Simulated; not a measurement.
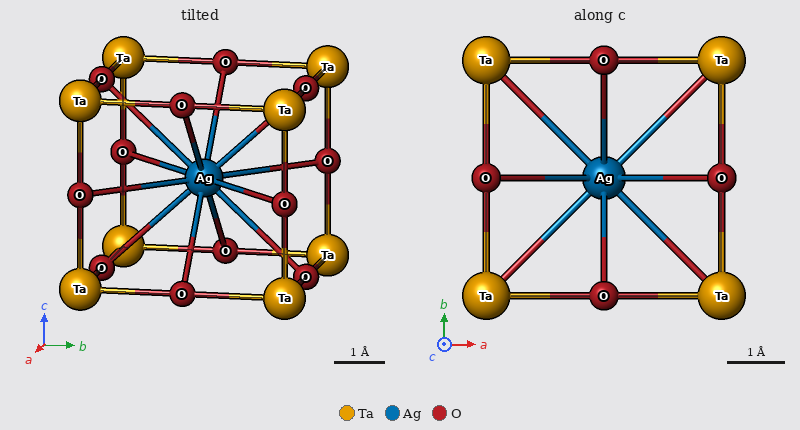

We look at a ball-and-stick model of the crystal slightly off an axis and along the c axis. Thin lines show the conventional unit cell, with boundary atoms drawn in all their periodic places.

TaAgO₃, space group P4/mmm (No. 123), a = 4.187 Å, b = 4.187 Å, c = 3.872 Å, α = 90.00°, β = 90.00°, γ = 90.00°. Starting structure: a structure listed in the Materials Project. The cell was then strained or its atoms displaced on purpose. A calculation with the program used it as input.

This one geometry was computed with an electronic-structure code (DFT, plane waves, PAW) at three levels of theory: PBE, r2SCAN and HSE06. It was relaxed with r2SCAN and then strained.

Which level gives the highest pressure at this volume, and what does that say about its equilibrium volume?

Highest: PBE (-9.4 GPa), which points to the largest equilibrium volume. Lowest, with the smallest volume: r2SCAN (-14.8 GPa) and HSE06 (-14.9 GPa). Levels within 0.5 GPa of each other can't be told apart.

How does the band gap change with the level of theory?

PBE: a gap of 1.47 eV, indirect; r2SCAN: a gap of 2.04 eV, indirect; HSE06: a gap of 3.06 eV, indirect.

Collect the results in a table.

| level | cutoff (eV) | k-mesh of the run's cell | gap (eV) | pressure (GPa) |
| --- | --- | --- | --- | --- |
| PBE | 420 | 6×6×6 | 1.47 | -9.4 |
| r2SCAN | 500 | 6×6×6 | 2.04 | -14.8 |
| HSE06 | 420 | 4×4×4 | 3.06 | -14.9 |

Gaps are taken on the k-mesh, the band path or extra points of each run.

Wall-clock times with 5 atoms in the input: PBE single point, 2 s; r2SCAN single point, 5.2 s; HSE06 single point, 35 s. They ran on 4 threads of Arm Neoverse V1. Launch command: `dft run input.yaml --threads 4 --pin off --max-ram 4608MiB --backend cpu --events-out ev --progress --plain --runs-dir out`. Each time covers all that its run computed. The hosts were shared, and the program was a development build.
